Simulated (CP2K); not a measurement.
System: AlN, space group P1 (No. 1).

Starting cell:
```xyz
4
Lattice="3.1130 0.0000 0.0000 -1.5565 2.6959 0.0000 0.0000 0.0000 4.9810" Properties=species:S:1:pos:R:3 pbc="T T T"
Al    1.5527    0.9065    2.4897
Al   -0.0219    1.8005   -0.0093
N     1.5662    0.8980    4.3731
N     0.0071    1.8044    1.9070
```

How it was computed, with CP2K 2026.2: DFT in Gaussian orbitals with a plane-wave density, no spin polarisation; energies at scaled volumes of the given cell, shape and fractions fixed, counted from the fit's minimum, third-order Birch-Murnaghan fit. Level: revPBE.

k mesh 10×10×6; occupations Gaussian; smearing width 0.05 eV; potentials GTH PBE with UZH TZVP basis; density cutoff 6123 eV; program settings ngrids 5, basis sets Al TZVP-MOLOPT-PBE-GTH-q3, basis sets N TZVP-MOLOPT-PBE-GTH-q5, cutoff ry 450 Ry, rel cutoff ry 60 Ry.

Predict the energy against volume. The volume takes the values 9.82, 10.03, 10.24, 10.45, 10.66, 10.87, 11.08 Å³/atom.

A third-order Birch–Murnaghan fit gives V0 = 10.61 Å³/atom, B0 = 188 GPa and B′ = 3.9. The energy is 39.14 meV/atom at volume 9.82 Å³/atom and 11.10 meV/atom at 11.08 Å³/atom; the lowest computed point is at volume 10.66 Å³/atom (0.17 meV/atom).

| volume (Å³/atom) | energy (meV/atom) |
| --- | --- |
| 9.82 | 39.14 |
| 10.03 | 20.44 |
| 10.24 | 8.09 |
| 10.45 | 1.51 |
| 10.66 | 0.17 |
| 10.87 | 3.38 |
| 11.08 | 11.10 |

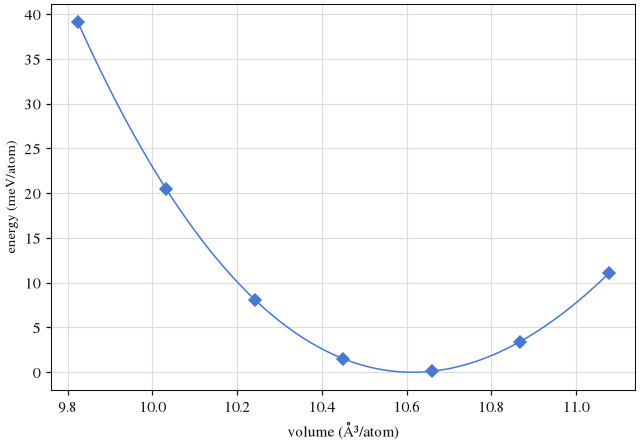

Limits of the calculation: the atomic fractions, and in a volume scan the shape, are frozen while scaling, which makes layered, chain and framework solids too stiff.

The revPBE equation of state behind this (4 atoms in its input) took 10 min (wall time) on one thread of Arm Neoverse V2. The host was shared with other jobs.
